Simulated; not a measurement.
Start from this file.

```
In Ga N
1.0
     7.12869    0.00000    0.00000
    -3.56434    6.17363    0.00000
     0.00000    0.00000    5.77178
In Ga N
6 2 8
Direct
  0.16997 0.83003 0.49773
  0.66006 0.83003 0.49773
  0.16997 0.33994 0.49773
  0.83003 0.66006 0.99773
  0.33994 0.16997 0.99773
  0.83003 0.16997 0.99773
  0.66667 0.33333 0.50046
  0.33333 0.66667 0.00046
  0.17705 0.82295 0.88618
  0.64591 0.82295 0.88618
  0.17705 0.35409 0.88618
  0.66667 0.33333 0.84781
  0.33333 0.66667 0.34781
  0.82295 0.64591 0.38618
  0.35409 0.17705 0.38618
  0.82295 0.17705 0.38618
```

### What crystal do these data define?

It has the composition In₃GaN₄. The atoms follow space group P6_3mc (No. 186); the Bravais lattice is primitive hexagonal. Content of the cell: 6 In, 2 Ga, 8 N (Z = 2). Each In atom has four N in a tetrahedral arrangement at 2.19 to 2.24 Å around it. The Ga atoms are each bonded to four N in a tetrahedral arrangement at 2.00 to 2.04 Å. The neighbours of N are three In and one Ga in a distorted tetrahedral arrangement (2.19 to 2.24 Å to In, 2.00 to 2.04 Å to Ga). The bonds build a three-dimensional framework.

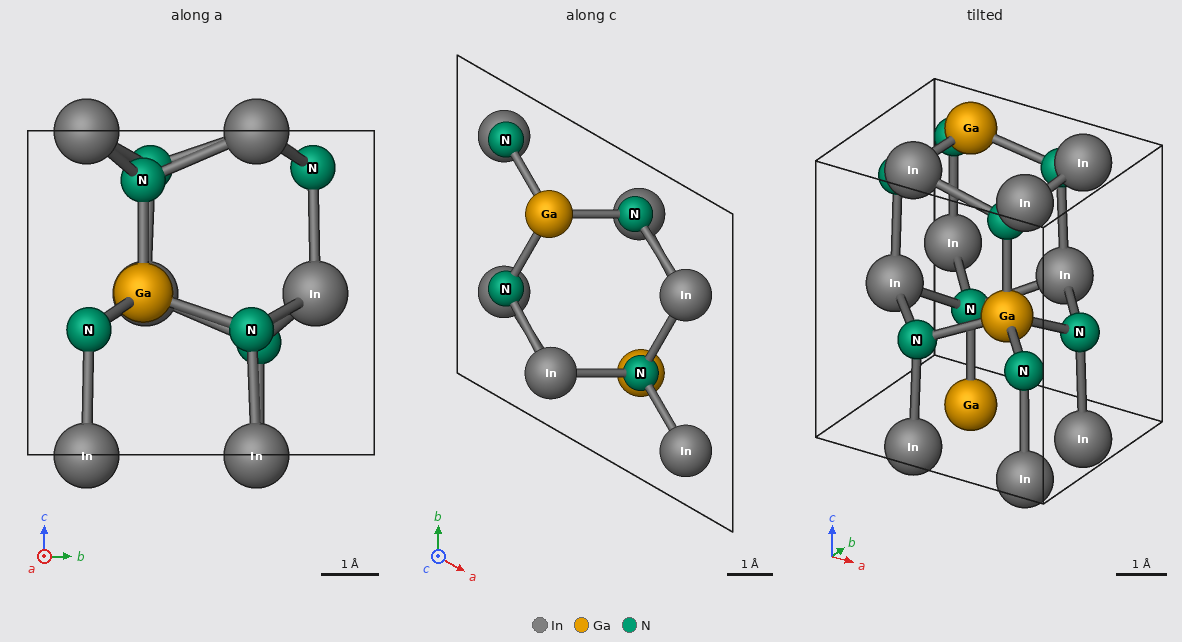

Crystal structure, ball-and-stick style, seen along the a axis, along the c axis and slightly off an axis. The wireframe shows the conventional unit cell.

Provenance: a structure listed in the Materials Project. It was relaxed at fixed volume with the program, DFT r2SCAN, scalar-relativistic, plane waves, PAW.

At this level of theory the run's own cell isn't at rest (stretched, at -12 GPa), so its distances can differ from those at equilibrium, the more so the softer the solid.

Timing: the r2SCAN fixed-volume relaxation behind this (16 atoms in its input) took 90 s on 4 threads of Intel Xeon Platinum 8488C (Sapphire Rapids), with a peak memory of 1.7 GiB. Launch command: `dft run input.yaml --threads 4 --pin off --max-ram 10240MiB --backend cpu --events-out ev --progress --plain --runs-dir out`. The host was shared, and the program was a development build.
